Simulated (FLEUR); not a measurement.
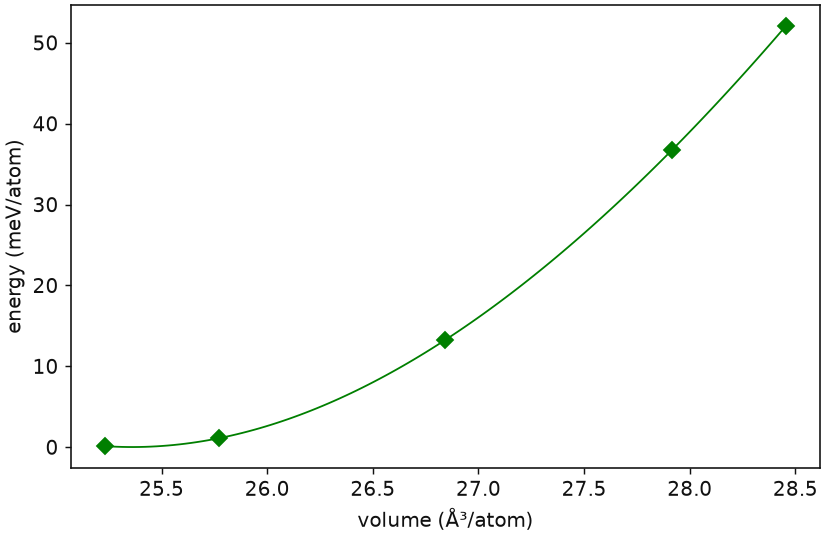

The plot gives the computed energy against volume.

Computed with FLEUR MaX-R8.1 (later development tree): all-electron LAPW DFT, no spin polarisation; energies at scaled volumes of the given cell, shape and fractions fixed, counted from the fit's minimum, third-order Birch-Murnaghan fit. Level: PZ.

> For which of these solids was it computed?
A. HgSe, F-43m (No. 216)
B. Sr₃SnO, Pm-3m (No. 221)
C. ScF₃, Pm-3m (No. 221)

B, Sr₃SnO: energy from 0.11 meV/atom to 52.09 meV/atom, V0 25.36 Å³/atom, B0 54.2 GPa. The others give: ScF₃, energy from 0.75 meV/atom to 36.43 meV/atom, V0 15.7 Å³/atom, B0 105 GPa; HgSe, energy from 0.13 meV/atom to 19.48 meV/atom, V0 27.89 Å³/atom, B0 58 GPa.

For HgSe, limits of the calculation: spin-orbit coupling left out, heavy elements.
